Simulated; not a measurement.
**SrMg2: densities and their changes**

Space group Cmcm. The cell comes from a database of computed structures, not from a measurement.

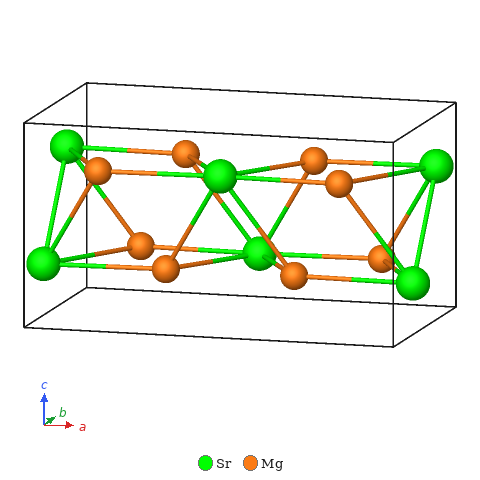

The conventional cell.

```
Sr Mg
1.0
    10.52575    0.00000    0.00000
     0.00000    6.20073    0.00000
     0.00000    0.00000    5.69935
Sr Mg
4 8
Direct
  0.00000 0.68698 0.75000
  0.50000 0.18698 0.75000
  0.00000 0.31302 0.25000
  0.50000 0.81302 0.25000
  0.32622 0.65901 0.75000
  0.82622 0.15901 0.75000
  0.17378 0.15901 0.75000
  0.67378 0.65901 0.75000
  0.32622 0.34099 0.25000
  0.82622 0.84099 0.25000
  0.17378 0.84099 0.25000
  0.67378 0.34099 0.25000
```

These are results of DFT r2SCAN, scalar-relativistic, plane waves, PAW, not measurements.

Core electrons are frozen (PAW), so the maps are meaningful between the atoms, not at the nuclei.

## 1. Bonding charge

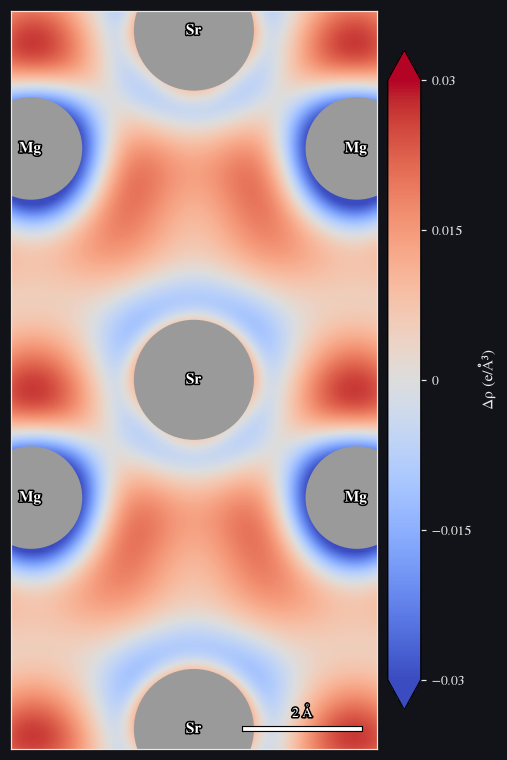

*Deformation density (self-consistent density less superposed neutral spherical atoms): a map on the (11̄0) plane of the conventional cell, with grey discs over the atomic cores. Cores are masked to 1.0 Å (Sr) and 0.9 Å (Mg).*

> What does the deformation density say about the bonding?

Mg–Sr (3.44 Å): Δρ is −0.010 e/Å³ at the midpoint. Mg–Mg (3.46 Å): Δρ is +0.014 e/Å³ at the midpoint (this contact isn't in the plane drawn). Over the whole cell, outside the masked cores, the largest gain, 0.03 e/Å³, lies 1.9 Å from a magnesium nucleus, and the largest loss lies at the edge of the masked core of Mg. The rearranged charge, half the integral of |Δρ|, is about 0.16 e an atom.

## 2. States by energy

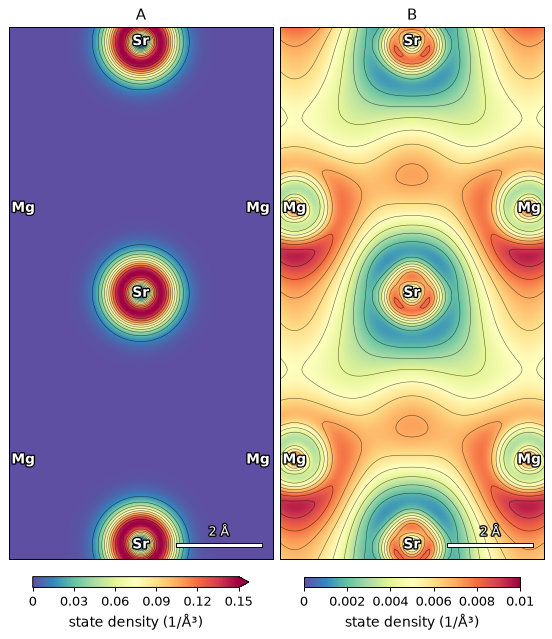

SrMg2: densities of the states in two energy windows, on the (11̄0) plane of the conventional cell.

> Match the panels to the energy ranges (zero at the Fermi level): −19.00 to −18.67 eV and −3.9 to −2.0 eV.

Panel A: −19.00 to −18.67 eV, a separate group of bands (semicore or deep states), mainly Sr 4p (over 95 %).
Panel B: −3.9 to −2.0 eV, the middle third of the occupied valence band, mainly Mg 3s (80 %) and Sr 5s (20 %).
The characters are Löwdin shares on a minimal set of atomic orbitals.

## 3. Moving an atom

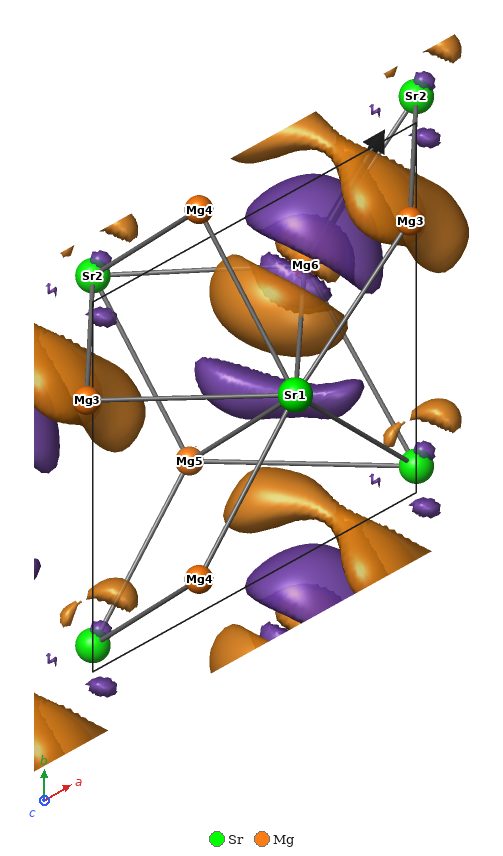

Mg6 was moved by 0.10 Å along [1 1 0] in the axes of the cell drawn (arrow, not to scale). Change of the density less the rigid motion of the neutral atom's own density: orange surfaces at +0.001 and purple ones at −0.001 e/Å³, in the cell of the calculation (origin moved) seen along the c axis.

> Describe the electronic response.

About 0.04 e is rearranged in the cell. Outside the cores the largest gain, 0.005 e/Å³, lies 1.2 Å from a magnesium nucleus, and the largest loss lies there too, on other sides.

> How much does the computed force on the atom change?

The force on it changes by 0.26 eV/Å along the move, against it: a stiffness of about 2.6 eV/Å² for this sublattice shift.

## 4. Change of volume

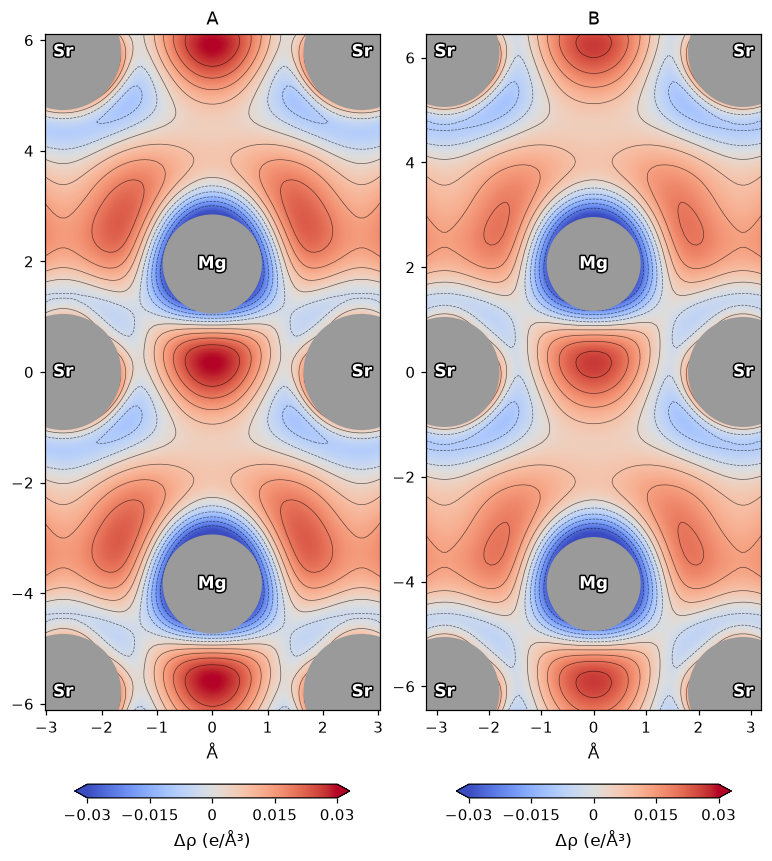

SrMg2: deformation density on the (110) plane of the conventional cell at two volumes, with the same fractional coordinates and one colour scale. Grey discs cover the cores.

> Which panel is the larger cell, by how much, and what changes?

B is the larger cell: A has 85 % of the volume of B.
From B to A, Mg–Sr goes from 3.44 to 3.26 Å, and Δρ at its midpoint from −0.010 to −0.015 e/Å³.
The pressure is 0.0 GPa in B and 5.2 GPa in A.
The rearranged charge is 0.16 e an atom in B and 0.15 e in A.

## 5. Putting it together

The two pressures give a mean stiffness −ΔP/Δln V of about 32 GPa over this range, with the atoms held at their fractional positions.

Time and hardware: 4 timed runs behind this (inputs of 6 atoms) took 38 s to 2 min of wall time each, on 2 threads of Arm Neoverse N1. Launch command: `dft run input.yaml --threads 2 --pin off --max-ram 4096MiB --backend cpu --events-out ev --progress --plain --runs-dir out`. The hosts were shared, so the times are rough. The program was a development build.
